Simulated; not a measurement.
**A series of single points on SiC**

System: SiC (Imm2, 2 atoms in the cell).
Method: DFT r2SCAN, scalar-relativistic, plane waves, PAW, no spin polarisation.

The 5 runs differ only in the geometry, by a strain of the cell at fixed fractional positions. Against run 3, the strain is εxx = −0.02 η, εxz = η and εzz = −0.02 η. The structure derives from an entry of the Crystallography Open Database.

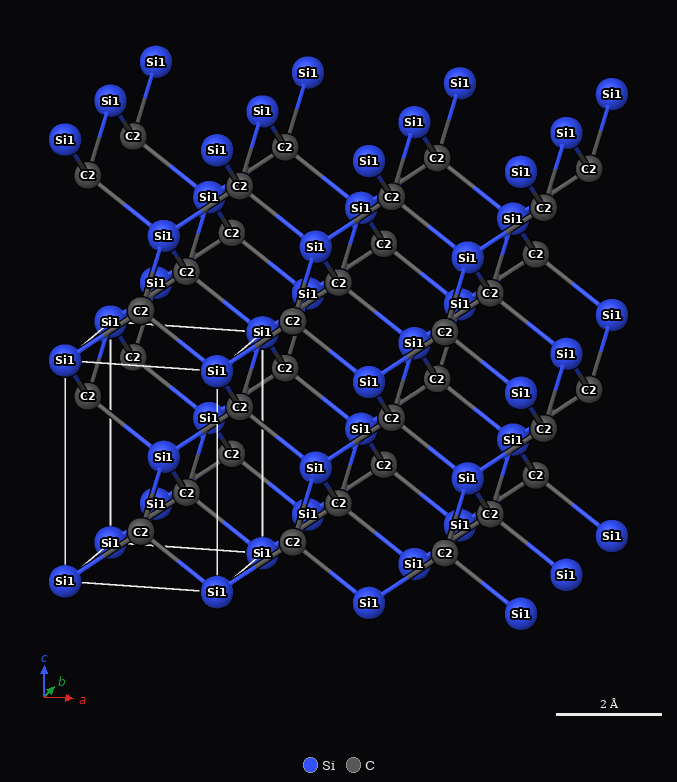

Figure 1. The structure of run 3 (ball-and-stick view of the cell 2 times as large as that of the calculation, set on its symmetry axes, repeated 3 × 2 × 2, seen slightly off an axis; atoms are numbered from 1 in the order of the input).

**Input of run 3**
```yaml
crystal:
  lattice:
    - [0.0407625, 2.174, 2.174]
    - [2.2147625, 0.0, 2.2147625]
    - [2.174, 2.174, 0.0407625]
  atoms:
    - { symbol: Si, position: [0.0, 0.0, 0.0] }
    - { symbol: C, position: [0.75, 0.75, 0.75] }
basis:
  ecutwfc: 500
kpoints:
  mp_grid: { grid: [12, 12, 12] }
hamiltonian:
  xc: r2scan
scf:
  occupations: { method: gaussian, width: 0.05 }
output:
  forces: true
  stress: true
  eigenvalues: true
```

Command:
```bash
dft run input.yaml --threads 1 --pin off --max-ram 2560MiB --backend cpu --events-out ev --progress --plain --runs-dir out
```

Lattice vectors (Å) and fractional positions of run 3:
```
   0.040763    2.174000    2.174000
   2.214762    0.000000    2.214762
   2.174000    2.174000    0.040763
Si  0.000000  0.000000  0.000000
C   0.750000  0.750000  0.750000
```

Run 4 differs from it as follows:
```diff
-    - [0.0407625, 2.174, 2.174]
-    - [2.2147625, 0.0, 2.2147625]
-    - [2.174, 2.174, 0.0407625]
+    - [0.048915, 2.174, 2.174]
+    - [2.222915, 0.0, 2.222915]
+    - [2.174, 2.174, 0.048915]
```

**Results, with one run withheld**

```csv
run,strain parameter η (%),"free energy per atom, from the lowest run given (meV)",pressure (GPa),gap on the mesh (eV)
1,−1.1254,0.00,1.39,1.66
2,−0.7503,2.61,1.47,1.62
3,0.0000,10.97,1.74,1.54
4,0.3751,?,?,?
5,0.7503,23.53,2.15,1.44
```

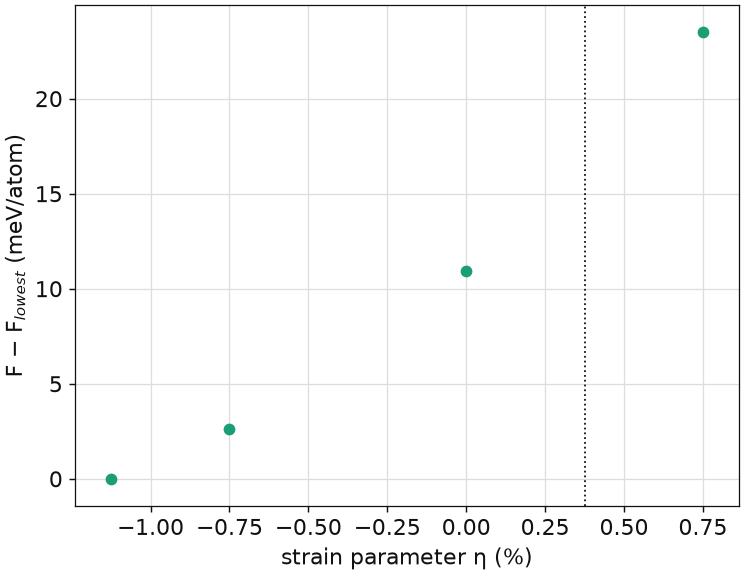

Figure 2. Free energy per atom of the runs given; the dotted line marks run 4.

What should run 4 give?

A quadratic polynomial in the coordinate, fitted to the 4 runs given, misses them by under 0.01 meV per atom. With x = η + 0.2813, it reads F = 7.3441 + 11.845 x + 3.7268 x² (meV per atom). At run 4 it gives 16.72 meV per atom, and the run itself gives 16.72. The fit has no minimum inside this range. The gap on the mesh goes, without turning, from 1.66 eV in run 1 to 1.44 eV in run 5; run 4 has 1.49 eV. These are gaps of this functional on this mesh, which can miss the band edges; they aren't the measured gap.

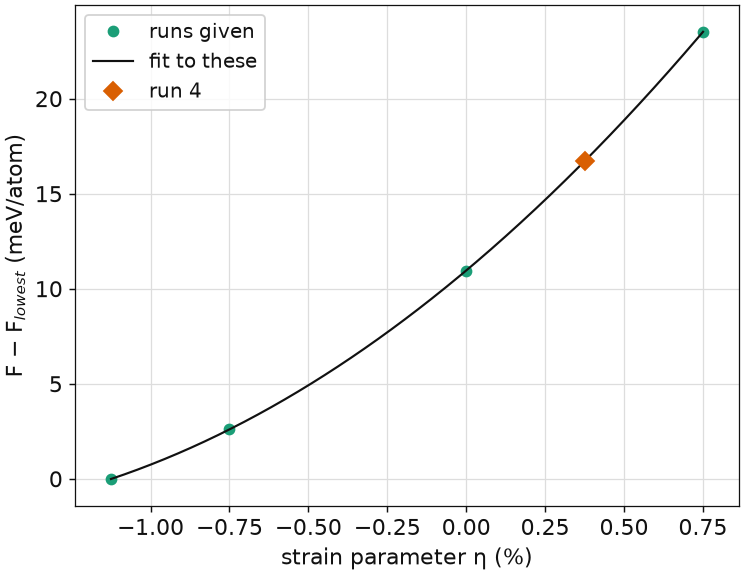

Figure 3. The fit and the withheld run.

**Output, shortened to warnings, some set-up lines, iterations and results (run 4)**
```
Basis set: ecut = 500 eV, 531 PW (Γ), exchange–correlation on 96×96×96 points (64 copies of the dense FFT grid, shifted against one another)
Symmetry: 4 space group operations
k-points: 280 of 1728 (time reversal used)
Initial density: superposition of atomic densities (neutral atoms: chi_scale 0, normalization atom), corrected by the library's trained network
[...]
SCF iter   1: F=—  HF=-891.251000 eV  |F-HF|=—  |Δ(HF+E_count)|=         —  Δρ=5.91e-3  dr2=4.94e-3  dr2_τ=1.99e-1  ethr=1.77e-3  ⟨swp⟩=6.0  Hψ=18831  notcnv=0
SCF iter   2: F=—  HF=-891.295910 eV  |F-HF|=—  |Δ(HF+E_count)|=   4.49e-2  Δρ=4.02e-3  dr2=1.79e-3  dr2_τ=3.60e-5  ethr=6.17e-5  ⟨swp⟩=2.0  Hψ=6720  notcnv=0
SCF iter   3: F=—  HF=-891.295887 eV  |F-HF|=—  |Δ(HF+E_count)|=   2.32e-5  Δρ=9.62e-4  dr2=1.51e-4  dr2_τ=5.91e-6  ethr=2.24e-5  ⟨swp⟩=2.8  Hψ=3951  notcnv=0
SCF iter   4: F=—  HF=-891.295914 eV  |F-HF|=—  |Δ(HF+E_count)|=   2.74e-5  Δρ=8.89e-5  dr2=1.11e-6  dr2_τ=2.68e-7  ethr=1.89e-6  ⟨swp⟩=2.4  Hψ=3235  notcnv=0
SCF iter   5: F=—  HF=-891.295914 eV  |F-HF|=—  |Δ(HF+E_count)|=   3.99e-7  Δρ=5.71e-5  dr2=6.06e-7  dr2_τ=2.23e-8  ethr=1.38e-8  ⟨swp⟩=2.0  Hψ=3330  notcnv=0
SCF iter   6: F=—  HF=-891.295914 eV  |F-HF|=—  |Δ(HF+E_count)|=   3.34e-8  Δρ=2.55e-5  dr2=1.16e-7  dr2_τ=7.77e-10  ethr=7.57e-9  ⟨swp⟩=2.0  Hψ=3159  notcnv=0
SCF iter   7: F=-891.295914 eV  HF=-891.295914 eV  |F-HF|=1.06e-9  |Δ(HF+E_count)|=   1.82e-9  Δρ=5.24e-6  dr2=4.89e-9  dr2_τ=3.53e-11  ethr=1.25e-9  ⟨swp⟩=4.0  Hψ=6720  …
SCF 1 converged in 7 iterations: F = -891.295914 eV  dr2 = 4.89e-9
SCF converged after 7 iterations
Free energy (F): -891.295914 eV
Harris-Foulkes:  -891.295914 eV  (|F-HF|=1.06e-9)
Internal energy: -891.295914 eV  (E = F + TS)
E sigma→0 (E₀):  -891.295914 eV
Fermi energy:    10.338667 eV
--- Per-component energies (eV) ---
  E_band       = 26.064510
  E_kinetic    = 136.443422
  E_local      = -103.418479  (includes V_loc(G=0)·N_el)
  E_nonlocal   = 50.489858
  E_hartree    = 32.484773
  E_xc         = -101.487808
  E_vxc        = -118.816208  (∫ρ·V_xc dr)
  E_paw        = -620.328001  (= ΣΔE_a)
  E_vpaw       = -9.180462  (= ΣTr[D̂ρ^β])
  E_aug_tail   = 0.000008  (compensation charges beyond the density's cutoff)
  E_vtau       = 5.576339  (kinetic-family band-sum trace: ∫τ·v_τ [+ j·A + Jᵃ·Aᵃ] dr)
  E_ewald      = -285.378479
  E_core_change = -0.101207  (= ΣΔE_core)
  E_smearing   = -0.000000  (= −TS)
  E_closure    = -0.000000  (closes the sum)
  Σ components = -891.295914   (vs F -891.295914, Δ=0.00e0)
--- Forces (eV/Å), atoms counted from 1 ---
  atom   1  Si     0.00000000    -0.36079696     0.00000000
  atom   2  C     -0.00000000     0.36079356    -0.00000000
  max |Σ_I F_I| component: 3.39e-6 eV/Å
--- Stress (GPa, compression-positive) ---
        2.085868      -0.000000     -13.012264
       -0.000000       1.606069      -0.000000
      -13.012264      -0.000000       2.085868
  P = ⅓ Tr σ = 1.9259 GPa (19.259 kbar)
```

Timing: 5 timed runs behind this (r2SCAN single point; inputs of 2 atoms) took 4.8 to 5.1 s of wall time each (median 4.8 s), on one thread of Intel Xeon 6975P-C (Granite Rapids). The hosts were shared, so the times are rough. The program was a development build.
